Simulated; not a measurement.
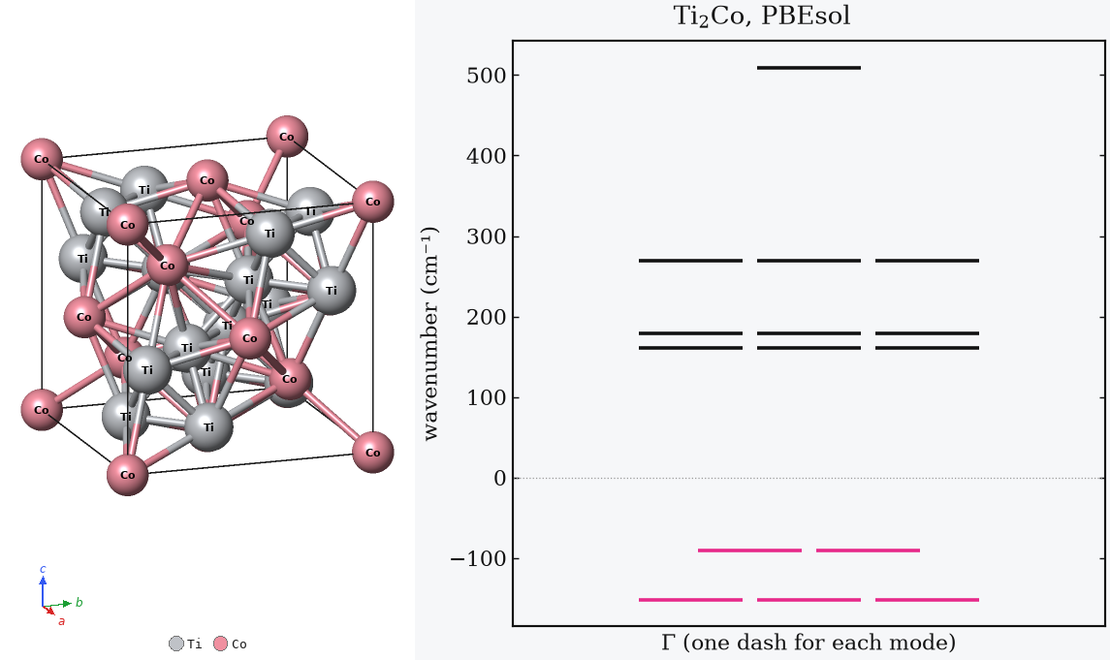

How it was computed, with an electronic-structure code: harmonic phonon frequencies at the zone centre with atoms at rest in the given cell, without the long-range term of polar modes, the three translations left out, imaginary frequencies are negative; plane waves with PAW datasets, Γ-centred k mesh. Level: PBEsol, collinear spin. The state reached is ferromagnetic.

- wave cutoff: 420 eV
- k mesh: 10×10×10
- occupations: Gaussian
- smearing width: 0.2 eV
- pressure: 15 GPa
- phonon method: linear response

Starting cell:
```yaml
crystal:
  lattice:
    - [0.00000, 3.37200, 3.37200]
    - [3.37200, 0.00000, 3.37200]
    - [3.37200, 3.37200, 0.00000]
  atoms:
    - { symbol: Ti, position: [0.12500, 0.12500, 0.12500] }
    - { symbol: Ti, position: [0.62500, 0.12500, 0.12500] }
    - { symbol: Ti, position: [0.12500, 0.12500, 0.62500] }
    - { symbol: Ti, position: [0.12500, 0.62500, 0.12500] }
    - { symbol: Co, position: [0.50000, 0.50000, 0.50000] }
    - { symbol: Co, position: [0.75000, 0.75000, 0.75000] }
```

**Figure.** Zone-centre optical phonon frequencies (the three acoustic modes are left out) for Ti₂Co, space group Fd-3m (No. 227). Imaginary frequencies are drawn as negative. The conventional cell is drawn beside the plot.

Five modes are imaginary, the softest at 151.6i cm⁻¹, so the structure is dynamically unstable. The highest mode lies at 509.5 cm⁻¹. The optical modes lie at 151.6i (×3), 90.4i (×2), 161.3 (×3), 179.1 (×3), 269.8 (×3), 509.5 cm⁻¹.

Keep in mind: metal sensitive to the k mesh.

Input file:
```
crystal:
  lattice:
    - [0.0, 3.3720012132, 3.3720012132]
    - [3.3720012132, 0.0, 3.3720012132]
    - [3.3720012132, 3.3720012132, 0.0]
  atoms:
    - { symbol: Ti, position: [0.125, 0.125, 0.125] }
    - { symbol: Ti, position: [0.625, 0.125, 0.125] }
    - { symbol: Ti, position: [0.125, 0.125, 0.625] }
    - { symbol: Ti, position: [0.125, 0.625, 0.125] }
    - { symbol: Co, position: [0.5, 0.5, 0.5], spin: 0.56 }
    - { symbol: Co, position: [0.75, 0.75, 0.75], spin: 0.56 }
basis:
  ecutwfc: 420
kpoints:
  mp_grid: { grid: [10, 10, 10] }
hamiltonian:
  xc: pbesol
scf:
  occupations: { method: gaussian, width: 0.2 }
output:
  eigenvalues: true
  populations: true
magnetization:
  spin_polarized: true
phonons:
  method: dfpt
  eigenvectors: true
```

Run as:
```bash
dft run input.yaml --threads 2 --pin off --max-ram 6144MiB --backend cpu --events-out ev --progress --plain --runs-dir out
```

Run time: a run of the PBEsol phonon calculation behind this took 17 min on 2 threads of Arm Neoverse V2, with a peak memory of 3.9 GiB. The host was shared with other jobs. The program was a development build.
